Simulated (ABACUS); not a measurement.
## Single-point calculation at one volume of an equation of state, with input and output: TlCl (part 2 of 2)

Continued. System: TlCl (Pm-3m, 2 atoms in the cell). Method: Kohn-Sham DFT of a periodic cell, PBEsol, PseudoDojo NC SR 0.4.1 PBEsol standard, no spin polarisation (ABACUS 3.10.1); cutoff 829.95 eV, 7×7×7 k-mesh, fermi-dirac of 0.05 eV. The structure derives from an entry of the Crystallography Open Database. It belongs to a series of runs on one base structure; here: volume scaled by 1.02.

Geometry of the input (Å; fractional positions):
```
3.8594  0.0000  0.0000
0.0000  3.8594  0.0000
0.0000  0.0000  3.8594
Tl 0.0000  0.0000  0.0000
Cl 0.5000  0.5000  0.5000
```

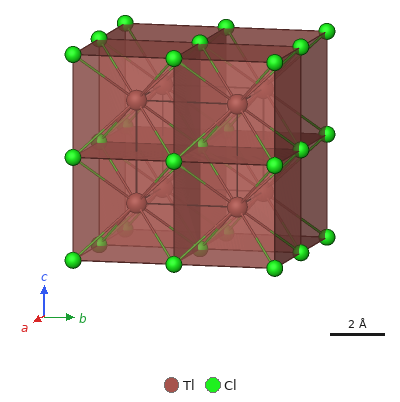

**Figure 1.** The structure as given in the input (polyhedral view of the cell of the calculation, seen slightly off an axis; polyhedra are completed across the faces of the cell). An atom can appear more than once, as a periodic image.

Output, continued
```
----------------------------------------------------------
 E_KohnSham     -154.2025200360      -2098.0329184482
 E_Harris       -154.6790801628      -2104.5168516122
 E_Fermi        0.4252912538         5.7863843610
----------------------------------------------------------

 PW ALGORITHM --------------- ION=   1  ELEC=   2--------------------------------

 Density error is 0.0147023065962
                          Error Threshold = 0.000469208527083
----------------------------------------------------------
     Energy           Rydberg                 eV
----------------------------------------------------------
 E_KohnSham     -154.2282549630      -2098.3830600929
 E_Harris       -154.3596108504      -2100.1702486276
 E_Fermi        0.4524381938         6.1557374283
----------------------------------------------------------

 PW ALGORITHM --------------- ION=   1  ELEC=   3--------------------------------

 Density error is 0.000718246562103
                          Error Threshold = 7.35115329811e-05
----------------------------------------------------------
     Energy           Rydberg                 eV
----------------------------------------------------------
 E_KohnSham     -154.2307887975      -2098.4175346810
 E_Harris       -154.2527193294      -2098.7159148741
 E_Fermi        0.4478136558         6.0928173605
----------------------------------------------------------

 PW ALGORITHM --------------- ION=   1  ELEC=   4--------------------------------

 Density error is 1.98220770055e-05
                          Error Threshold = 3.59123281052e-06
----------------------------------------------------------
     Energy           Rydberg                 eV
----------------------------------------------------------
 E_KohnSham     -154.2308678384      -2098.4186100869
 E_Harris       -154.2470499089      -2098.6387784510
 E_Fermi        0.4507443677         6.1326917416
----------------------------------------------------------

 PW ALGORITHM --------------- ION=   1  ELEC=   5--------------------------------

 Density error is 1.86625984065e-06
                          Error Threshold = 9.91103850274e-08
----------------------------------------------------------
     Energy           Rydberg                 eV
----------------------------------------------------------
 E_KohnSham     -154.2308711438      -2098.4186550595
 E_Harris       -154.2332963833      -2098.4516521356
 E_Fermi        0.4502623729         6.1261338665
----------------------------------------------------------

 PW ALGORITHM --------------- ION=   1  ELEC=   6--------------------------------

 Density error is 4.18457611016e-07
                          Error Threshold = 9.33129920324e-09
----------------------------------------------------------
     Energy           Rydberg                 eV
----------------------------------------------------------
 E_KohnSham     -154.2308715635      -2098.4186607699
 E_Harris       -154.2275683622      -2098.3737184099
 E_Fermi        0.4500366795         6.1230631504
----------------------------------------------------------

 PW ALGORITHM --------------- ION=   1  ELEC=   7--------------------------------

 Density error is 2.33389588997e-08
                          Error Threshold = 2.09228805508e-09
----------------------------------------------------------
     Energy           Rydberg                 eV
----------------------------------------------------------
 E_KohnSham     -154.2308716044      -2098.4186613259
 E_Harris       -154.2303529285      -2098.4116043791
 E_Fermi        0.4500823338         6.1236843094
----------------------------------------------------------

 PW ALGORITHM --------------- ION=   1  ELEC=   8--------------------------------

 Density error is 6.51636027083e-09
                          Error Threshold = 1.16694794498e-10
----------------------------------------------------------
     Energy           Rydberg                 eV
----------------------------------------------------------
 E_KohnSham     -154.2308716099      -2098.4186614017
 E_KS(sigma->0) -154.2308716099      -2098.4186614017
 E_Harris       -154.2310787097      -2098.4214791378
 E_band         -3.0241670678        -41.1459038259
 E_one_elec     -30.5623395243       -415.8219617415
 E_Hartree      27.9969637673        380.9182339348
 E_xc           -46.8440261009       -637.3456722332
 E_Ewald        -104.8214697520      -1426.1692613618
 E_entropy(-TS) -0.0000000000        -0.0000000000
 E_descf        0.0000000000         0.0000000000
 E_exx          0.0000000000         0.0000000000
 E_Fermi        0.4501176947         6.1241654184
----------------------------------------------------------

 charge density convergence is achieved
 final etot is -2098.4186614 eV
 EFERMI = 6.1241654184 eV

 STATE ENERGY(eV) AND OCCUPATIONS    NSPIN == 1
 1/5 kpoint (Cartesian) = 0.0000 0.0000 0.0000 (3119 pws)
       1       -8.62558     0.00583090
       2       -4.84155     0.00583090
       3       -4.84155     0.00583090
       4       -4.60641     0.00583090
       5       -4.60641     0.00583090
       6       -4.60641     0.00583090
       7       0.433885     0.00583090
       8        3.57092     0.00583090
       9        3.57092     0.00583090
      10        3.57092     0.00583090
      11        12.6855    5.94723e-60
      12        12.6855    5.94723e-60
      13        12.6855    5.94723e-60
      14        12.6939    5.03056e-60

 2/5 kpoint (Cartesian) = 0.037015 0.0000 0.0000 (3110 pws)
       1       -8.58217      0.0349854
       2       -4.83893      0.0349854
       3       -4.80951      0.0349854
       4       -4.62117      0.0349854
       5       -4.62117      0.0349854
       6       -4.60507      0.0349854
       7       0.270641      0.0349854
       8        3.64592      0.0349854
       9        3.64592      0.0349854
      10        3.71715      0.0349854
      11        10.8706    2.07560e-43
      12        12.4577    3.39935e-57
      13        12.4577    3.39935e-57
      14        12.8214    2.35537e-60

 3/5 kpoint (Cartesian) = 0.074031 0.0000 0.0000 (3122 pws)
       1       -8.48088      0.0349854
       2       -4.83305      0.0349854
       3       -4.73992      0.0349854
       4       -4.65395      0.0349854
       5       -4.65395      0.0349854
       6       -4.60206      0.0349854
       7     -0.0792313      0.0349854
       8        3.82223      0.0349854
       9        3.82223      0.0349854
      10        4.17204      0.0349854
      11        8.84991    7.38480e-26
      12        11.9451    9.64017e-53
      13        11.9451    9.64017e-53
      14        13.1775    1.90387e-63

 4/5 kpoint (Cartesian) = 0.11105 0.0000 0.0000 (3114 pws)
       1       -8.39546      0.0349854
       2       -4.82833      0.0349854
       3       -4.68733      0.0349854
       4       -4.67986      0.0349854
       5       -4.67986      0.0349854
       6       -4.59964      0.0349854
       7      -0.343851      0.0349854
       8        3.97273      0.0349854
       9        3.97273      0.0349854
      10        4.84253      0.0349854
      11        7.28928    2.65380e-12
      12        11.5382    3.29848e-49
      13        11.5382    3.29848e-49
      14        13.6007    4.01363e-67

 5/5 kpoint (Cartesian) = 0.037015 0.037015 0.0000 (3097 pws)
       1       -8.54275      0.0699708
       2       -4.82215      0.0699708
       3       -4.79071      0.0699708
       4       -4.63223      0.0699708
       5       -4.62164      0.0699708
       6       -4.61700      0.0699708
       7       0.206286      0.0699708
       8        3.27472      0.0699708
       9        3.71007      0.0699708
      10        4.16585      0.0699708
      11        10.5513    2.46164e-40
      12        11.2231    3.59700e-46
      13        12.3417    6.91413e-56
      14        13.4651    1.20790e-65

------------------------------------------------------------------------------------------
 TOTAL-FORCE (eV/Angstrom)
------------------------------------------------------------------------------------------
                       Tl1         0.0000000000         0.0000000000         0.0000000000
                       Cl1         0.0000000000         0.0000000000         0.0000000000
------------------------------------------------------------------------------------------

----------------------------------------------------------------
 TOTAL-STRESS (KBAR)
----------------------------------------------------------------
       -18.2361115651         0.0000000000        -0.0000000000
         0.0000000000       -18.2361115651        -0.0000000000
        -0.0000000000        -0.0000000000       -18.2361115651
----------------------------------------------------------------
 TOTAL-PRESSURE: -18.236112 KBAR

 --------------------------------------------
 !FINAL_ETOT_IS -2098.4186614016953172 eV
 --------------------------------------------
```

Standard output
```
ABACUS v3.10.1

               Atomic-orbital Based Ab-initio Computation at UStc

%%%%%%%%%%%%%%%%%%%%%%%%%%%%%%%%%%%%%%%%%%%%%%%%%%%%%%%%%%%%%%%%%%%%%%%%%%%%%%%%%%%%%%%%%%%%%%%%%%%%%%%%%
 Warning: the number of valence electrons in pseudopotential > 3 for Tl: [Xe] 4f14 5d10 6s2 6p1
 Pseudopotentials with additional electrons can yield (more) accurate outcomes, but may be less efficient.
 If you're confident that your chosen pseudopotential is appropriate, you can safely ignore this warning.
%%%%%%%%%%%%%%%%%%%%%%%%%%%%%%%%%%%%%%%%%%%%%%%%%%%%%%%%%%%%%%%%%%%%%%%%%%%%%%%%%%%%%%%%%%%%%%%%%%%%%%%%%

 UNIFORM GRID DIM        : 40 * 40 * 40
 UNIFORM GRID DIM(BIG)   : 40 * 40 * 40
 ---------------------------------------------------------
 Self-consistent calculations for electrons
 ---------------------------------------------------------
 SPIN    KPOINTS         PROCESSORS  THREADS
 1       20              4           4
 ---------------------------------------------------------
 Use plane wave basis
 ---------------------------------------------------------
 ELEMENT NATOM       XC
 Tl      1
 Cl      1
 ---------------------------------------------------------
 Initial plane wave basis and FFT box
 ---------------------------------------------------------
 -------------------------------------------
 SELF-CONSISTENT :
 -------------------------------------------
 START CHARGE      : atomic
 ITER       ETOT/eV          EDIFF/eV         DRHO
 DA1     -2.09803292e+03   0.00000000e+00   9.3842e-02
 DA2     -2.09838306e+03  -3.50141645e-01   1.4702e-02
 DA3     -2.09841753e+03  -3.44745880e-02   7.1825e-04
 DA4     -2.09841861e+03  -1.07540592e-03   1.9822e-05
 DA5     -2.09841866e+03  -4.49726220e-05   1.8663e-06
 DA6     -2.09841866e+03  -5.71039731e-06   4.1846e-07
 DA7     -2.09841866e+03  -5.55970412e-07   2.3339e-08
 DA8     -2.09841866e+03  -7.58266796e-08   6.5164e-09
----------------------------------------------------------------
 TOTAL-STRESS (KBAR)
----------------------------------------------------------------
       -18.2361115651         0.0000000000        -0.0000000000
         0.0000000000       -18.2361115651        -0.0000000000
        -0.0000000000        -0.0000000000       -18.2361115651
----------------------------------------------------------------
 TOTAL-PRESSURE: -18.236112 KBAR
```

Key numbers

```json
{"quantity": "outcome", "value": "converged"}
{"quantity": "space group (tolerance 0.01 Å)", "value": "Pm-3m (221)"}
{"quantity": "electrons treated", "value": "20"}
{"quantity": "free energy", "value": "−2098.4187 eV"}
{"quantity": "Fermi energy", "value": "6.124 eV"}
{"quantity": "gap on the k-point mesh", "value": "2.45 eV"}
{"quantity": "pressure", "value": "−1.82 GPa"}
{"quantity": "largest force (length of the vector)", "value": "under 0.001 eV/Å"}
{"quantity": "hardware", "value": "4 threads of Intel Xeon (Granite Rapids), 32 GiB of memory available, shared host"}
```

Notes

Spin–orbit coupling is left out, which matters for Tl.
